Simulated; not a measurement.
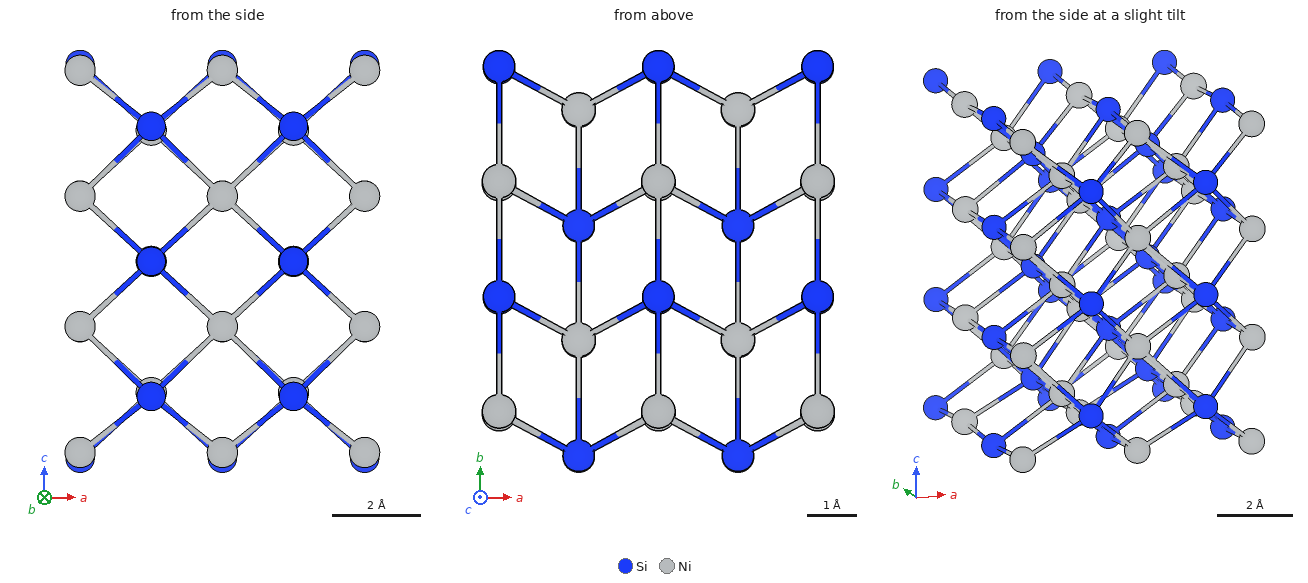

A ball-and-stick picture of a periodic slab, seen from the side, from above and from the side at a slight tilt. The surface normal points up in side views; the vacuum is left out. 2×2 cells are drawn in the plane, with atoms at the edges repeated.

The cell holds 7 Si, 7 Ni. The slab was cut from bulk SiNi (Pmmn).

> Which species face the vacuum on either side?

The top face ends in Ni and Si, the bottom face in Ni and Si. The two faces are alike.

> How far does the slab extend along the normal?

About 9 Å from the lowest to the highest atom.

> Count the planes and say what each contains, starting at the top.

Seven planes: SiNi / SiNi / SiNi / SiNi / SiNi / SiNi / SiNi.

> Which crystal face is exposed?

(1 0 0).

Level of theory and settings: unnamed code, DFT PBE, scalar-relativistic, plane waves, PAW, an energy cutoff of 420 eV, k-grid 11×8×1, Gaussian smearing of 0.1 eV, no spin polarisation (a spin-restricted run, not always the ground state).

> Estimate the work function for the two faces.

4.73 eV on both faces.

The model was built from a structure based on an entry of the Crystallography Open Database, from which, or from its relaxed cell, a slab was cut. The atoms were relaxed in a fixed cell with DFT PBE, scalar-relativistic, plane waves, PAW.

Timing: the PBE relaxation behind this (14 atoms in its input) took 9.1 min (wall time) on 2 threads of Arm Neoverse V2, with a peak memory of 1.1 GiB. Launch command: `dft run input.yaml --threads 2 --pin off --max-ram 5120MiB --backend cpu --events-out ev --progress --plain --runs-dir out`. The host was shared, so the time is rough. The program was a development build.
